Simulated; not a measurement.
## A series of single points on InSb

System: InSb (Pmm2, 2 atoms in the cell).
Method: DFT PBEsol, scalar-relativistic, plane waves, PAW, PAW set soft_1, no spin polarisation.

The 5 runs differ only in the geometry, by a shift of atoms along one path in a fixed cell. The shift s is measured from run 3: In1 moves along the Cartesian direction (0.00, 0.00, −1.00), and Sb2 with it in fixed proportion. The structure derives from a Materials Project entry.

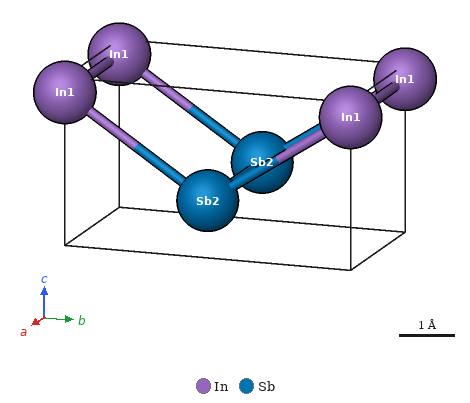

Figure 1. The structure of run 3 (ball-and-stick view of the cell of the calculation, seen slightly off an axis; atoms are numbered from 1 in the order of the input). An atom can appear more than once, as a periodic image.

## Input of run 3
```yaml
crystal:
  lattice:
    - [3.0173528405, 0.0, 0.0]
    - [0.0, 5.5874241725, 0.0]
    - [0.0, 0.0, 3.1953196787]
  atoms:
    - { symbol: In, position: [0.0, 0.0, 0.9108884373] }
    - { symbol: Sb, position: [0.0, 0.5, 0.3411688501] }
basis:
  ecutwfc: 420
kpoints:
  mp_grid: { grid: [14, 8, 14] }
hamiltonian:
  xc: pbesol
  pseudopotentials: { kind: paw, paw: { folder: soft_1 } }
scf:
  occupations: { method: gaussian, width: 0.15 }
output:
  forces: true
  stress: true
  eigenvalues: true
```

Command:
```bash
dft run input.yaml --threads 2 --pin off --max-ram 4096MiB --backend cpu --events-out ev --progress --plain --runs-dir out
```

Run 4 differs from it as follows:
```diff
-    - { symbol: In, position: [0.0, 0.0, 0.9108884373] }
-    - { symbol: Sb, position: [0.0, 0.5, 0.3411688501] }
+    - { symbol: In, position: [0.0, 0.0, 0.8387203843] }
+    - { symbol: Sb, position: [0.0, 0.5, 0.4092223283] }
```

## Results, with one run withheld

```csv
run,shift s of In1 (Å),"free energy per atom, from the lowest run given (meV)",pressure (GPa),force along the path (eV/Å)
1,−0.2307,31.20,1.42,0.403
2,−0.1154,11.49,0.70,0.274
3,0.0000,0.00,0.20,0.124
4,0.2306,?,?,?
5,0.3460,11.67,0.70,−0.276
```

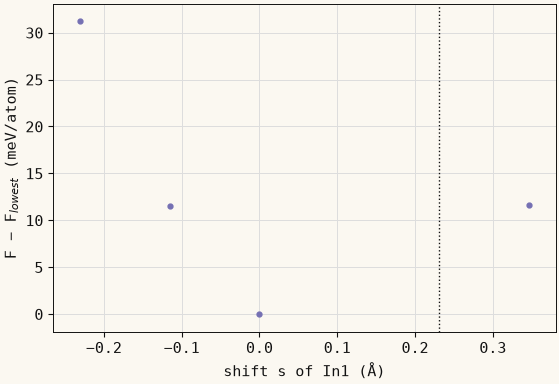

Figure 2. Free energy per atom of the runs given; the dotted line marks run 4.

Fit the runs given and predict run 4.

A quadratic polynomial in the coordinate, fitted to the 4 runs given, misses them by at most 0.14 meV per atom. With x = s − 0.0000, it reads F = −0.09044 − 67.626 x + 293.76 x² (meV per atom). At run 4 it gives −0.06 meV per atom, and the run itself gives 0.08. The slope of the fit gives a force −dF/ds of −0.136 eV/Å along the path (summed over the atoms that move), and the printed forces give −0.126 eV/Å. The fit has its minimum at s = 0.1151 Å.

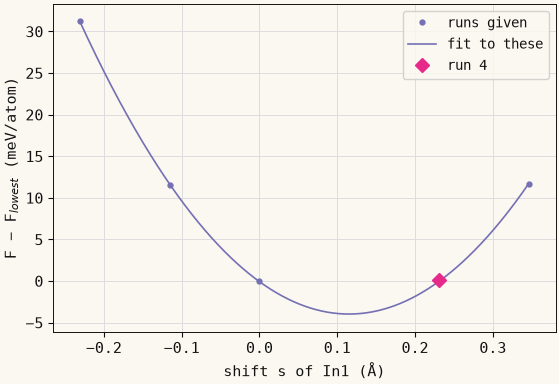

Figure 3. The fit and the withheld run.

## Output, shortened to warnings, some set-up lines, iterations and results (run 4)
```
Warning: [file] the record states the generating functional pbe (its physics header spells it `PBE`), which answers neither for hamiltonian.xc's functional nor for the pbesol family's — results may be inconsistent (PPs are generated against a specific XC)
Warning: [file] the record states the generating functional pbe (its physics header spells it `PBE`), which answers neither for hamiltonian.xc's functional nor for the pbesol family's — results may be inconsistent (PPs are generated against a specific XC)
Basis set: ecut = 420 eV, 1043 PW (Γ), exchange–correlation on 48×80×48 points (8 copies of the dense FFT grid, shifted against one another)
Symmetry: 4 space group operations
k-points: 320 of 1568 (time reversal used)
Initial density: superposition of atomic densities (chi_scale 0.1, normalization cell, long waves kept (reshape's long-wave potential 0.02 eV rms))
[...]
SCF iter   1: F=—  HF=-11933.788128 eV  |F-HF|=—  |Δ(HF+E_count)|=         —  Δρ=2.21e-2  dr2=9.84e-1  ethr=3.10e-3  ⟨swp⟩=5.8  Hψ=29192  notcnv=0
SCF iter   2: F=—  HF=-11933.639256 eV  |F-HF|=—  |Δ(HF+E_count)|=   1.49e-1  Δρ=1.37e-2  dr2=4.20e-1  ethr=3.10e-3  ⟨swp⟩=1.9  Hψ=9046  notcnv=0  defer=28
SCF iter   3: F=—  HF=-11933.539564 eV  |F-HF|=—  |Δ(HF+E_count)|=   9.97e-2  Δρ=1.91e-3  dr2=6.24e-3  ethr=1.50e-3  ⟨swp⟩=2.2  Hψ=7642  notcnv=0  defer=35
SCF iter   4: F=—  HF=-11933.539402 eV  |F-HF|=—  |Δ(HF+E_count)|=   1.62e-4  Δρ=1.02e-3  dr2=8.47e-4  ethr=2.23e-5  ⟨swp⟩=1.8  Hψ=8878  notcnv=0  defer=37
SCF iter   5: F=—  HF=-11933.539329 eV  |F-HF|=—  |Δ(HF+E_count)|=   7.33e-5  Δρ=2.91e-4  dr2=1.18e-4  ethr=3.02e-6  ⟨swp⟩=2.0  Hψ=7693  notcnv=0  defer=37
SCF iter   6: F=—  HF=-11933.539312 eV  |F-HF|=—  |Δ(HF+E_count)|=   1.62e-5  Δρ=7.40e-5  dr2=3.48e-6  ethr=4.20e-7  ⟨swp⟩=2.4  Hψ=8438  notcnv=0  defer=37
SCF iter   7: F=—  HF=-11933.539312 eV  |F-HF|=—  |Δ(HF+E_count)|=   8.00e-7  Δρ=2.04e-5  dr2=2.56e-7  ethr=1.24e-8  ⟨swp⟩=2.0  Hψ=8817  notcnv=0  defer=38
SCF iter   8: F=-11933.539312 eV  HF=-11933.539312 eV  |F-HF|=3.58e-9  |Δ(HF+E_count)|=   1.95e-8  Δρ=4.27e-6  dr2=1.49e-8  ethr=3.57e-10  ⟨swp⟩=7.3  Hψ=26457  notcnv=0
SCF 1 converged in 8 iterations: F = -11933.539312 eV  dr2 = 1.49e-8
SCF converged after 8 iterations
Free energy (F): -11933.539312 eV
Harris-Foulkes:  -11933.539312 eV  (|F-HF|=3.58e-9)
Internal energy: -11933.525642 eV  (E = F + TS)
E sigma→0 (E₀):  -11933.532477 eV
Entropy (-TS):   -0.013670 eV (-6.835 meV/atom)
Fermi energy:    10.596816 eV
--- Per-component energies (eV) ---
  E_band       = -174.889972
  E_kinetic    = 380.803883
  E_local      = -2523.961683  (includes V_loc(G=0)·N_el)
  E_nonlocal   = 719.177681
  E_hartree    = 1030.587291
  E_xc         = -241.107813
  E_vxc        = -181.818464  (∫ρ·V_xc dr)
  E_paw        = -8603.000543  (= ΣΔE_a)
  E_vpaw       = -630.268374  (= ΣTr[D̂ρ^β])
  E_aug_tail   = 0.000265  (compensation charges beyond the density's cutoff)
  E_ewald      = -2696.592482
  E_core_change = 0.567759  (= ΣΔE_core)
  E_smearing   = -0.013670  (= −TS)
  E_closure    = 0.000000  (closes the sum)
  Σ components = -11933.539312   (vs F -11933.539312, Δ=0.00e0)
--- Forces (eV/Å), atoms counted from 1 ---
  atom   1  In    -0.00000000     0.00000000     0.06482736
  atom   2  Sb     0.00000000    -0.00000000    -0.06482661
  max |Σ_I F_I| component: 7.44e-7 eV/Å
--- Stress (GPa, compression-positive) ---
        0.016827      -0.000000       0.000000
       -0.000000       0.597521       0.000000
        0.000000       0.000000      -0.013249
  P = ⅓ Tr σ = 0.2004 GPa (2.004 kbar)
```

Warnings of the run: the PAW datasets were made with another functional.

Time and hardware: 5 timed runs behind this (PBEsol single point; inputs of 2 atoms) took 25 to 26 s of wall time each (median 25 s), on 2 threads of Arm Neoverse N1. The hosts were shared with other jobs. The program was a development build.
